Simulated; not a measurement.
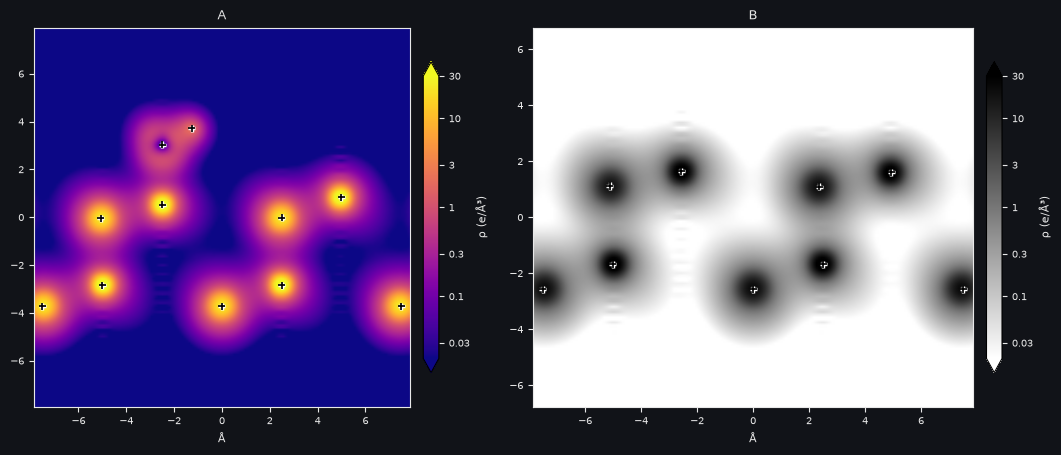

The valence charge density (pseudo) of 2 systems, each on a plane through atoms (crosses mark nuclei in the plane).

Method: DFT PBE+D3(BJ), scalar-relativistic, plane waves, PAW.

System 1: Ga8Sb8PH3 (slab), the (110) plane of the calculation cell, a cut from vacuum to vacuum. 

System 2: GaSb (slab), the (110) plane of the calculation cell, a cut from vacuum to vacuum. 

### Match each panel to its system.

Panel A is system 1, Ga8Sb8PH3: the plane holds Sb, Ga, P and H. P–H (1.42 Å): ρ at the midpoint is about 1.1 e/Å³. Panel B is system 2, GaSb: the plane holds Sb and Ga. Ga–Sb (2.62 Å): ρ at the midpoint is about 0.43 e/Å³.

Cost: of two timed runs behind this, the shorter took 27 s of wall time and the longer 3.4 min, on 4 threads of Intel Xeon Platinum 8488C (Sapphire Rapids). Shared hosts; development build.
